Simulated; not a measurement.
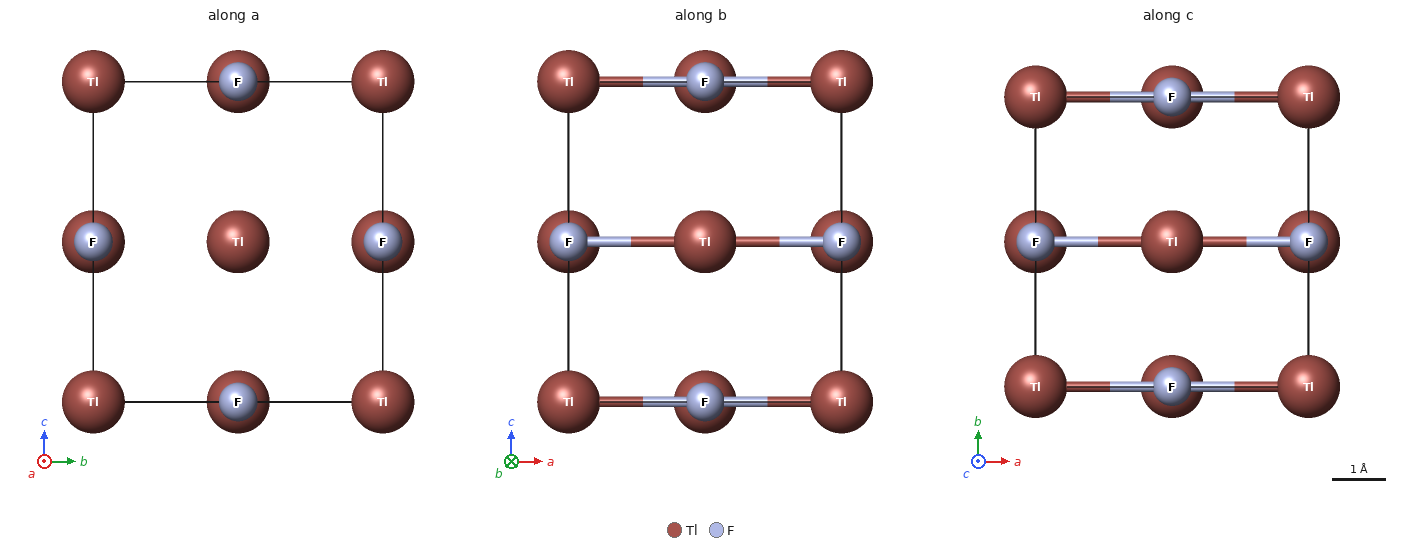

The crystal in a ball-and-stick representation, seen along the a axis, along the b axis and along the c axis. One conventional unit cell is outlined, and atoms on its boundary appear in each equivalent place.

Cell dimensions are a = 5.180 Å, b = 5.495 Å, c = 6.080 Å, α = 90.00°, β = 90.00°, γ = 90.00°.

The composition is TlF.

**What are the crystal system and the lattice centring?**

Face-centred orthorhombic.

**Identify the space group.**

Fmmm (No. 69), with Tl on 4a and F on 4b.

The structure comes from a structure as deposited in the Crystallography Open Database. The atoms were relaxed in a fixed cell with DFT, PBE, plane-wave PAW, scalar-relativistic.

Run time: the run behind this (2 atoms in its input) took 3.7 s of wall time on one thread of Arm Neoverse V1. The host was shared with other jobs. The program was a development build.
